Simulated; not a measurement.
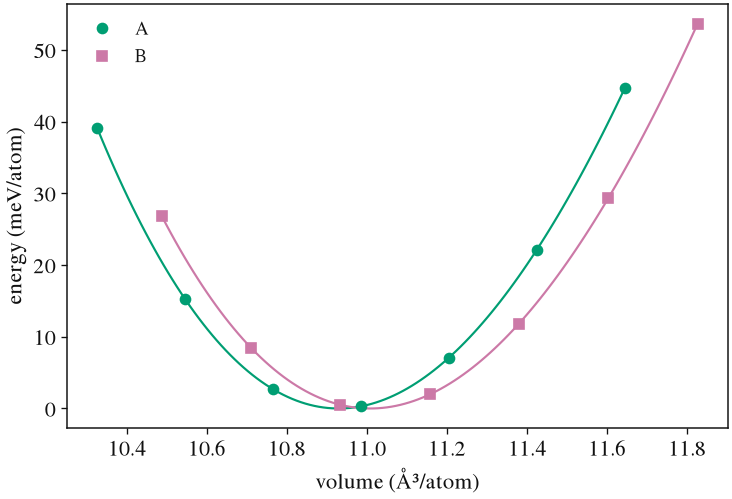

The figure compares two calculations of the energy against volume, each curve from its own zero. The first is for NbC, space group Fm-3m (No. 225).

The cell holds 2 atoms.

Computed with an electronic-structure code: all-electron LAPW DFT, no spin polarisation; energies at scaled volumes of the given cell, shape and fractions fixed, counted from the fit's minimum, third-order Birch-Murnaghan fit. Level: PBEsol.

- k mesh: 10×10×10
- occupations: Fermi–Dirac
- smearing width: 0.05 eV
- potentials: all electron LAPW, scalar relativistic
- program settings: basis error eV/atom 0.0005

In the second, Nb is replaced by Ta on all its sites, which gives TaC in the same structure.

Question: Which of A and B is the second calculation, and what did the change do?

Answer: A. The equilibrium volume falls from 11.01 to 10.93 Å³/atom (−0.7 %) and the bulk modulus rises from 321 to 341 GPa (+6.2 %).

V0 and the bulk modulus come from third-order Birch–Murnaghan fits.

Timing: of two timed runs behind this (PBEsol equation of state; inputs of 2 atoms), the shorter took 58 s of wall time and the longer 86 s, on one thread of Arm Neoverse V2. The hosts were shared, and the program was a development build.
